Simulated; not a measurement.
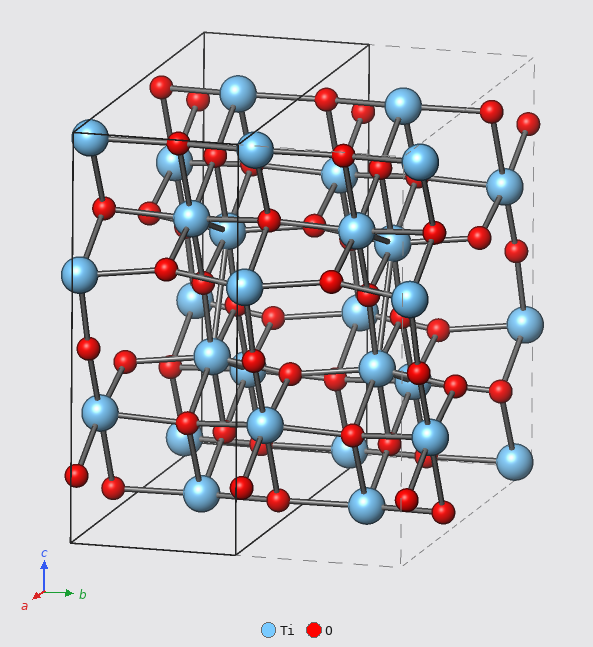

This ball-and-stick model is shown slightly off an axis. The structure is repeated 1×2×1 times; solid lines mark one conventional unit cell.

Cell parameters: a = 9.74 Å, b = 3.82 Å, c = 9.30 Å, α = 90.00°, β = 91.26°, γ = 90.00°.

The composition is Ti₃O₅.

Question: What are the crystal system and the lattice centring?

Answer: Base-centred monoclinic.

Question: Does the bonding give isolated units, chains, sheets or a framework?

Answer: The bonds build a three-dimensional framework.

Question: How highly coordinated are the atoms?

Answer: Neighbours within bonding distance: O 3 to 4 (mean 3.6). Some metal-metal contacts may not be counted.

The initial geometry was a structure as deposited in the Crystallography Open Database. The final geometry of a relaxation with DFT r2SCAN, scalar-relativistic, plane waves, PAW is shown.

Run time: the r2SCAN cell relaxation behind this (16 atoms in its input) took 17 min (wall time) on 4 threads of Intel Xeon 6975P-C (Granite Rapids), with a peak memory of 3.3 GiB. The host was shared, so the time is rough. The program was a development build.
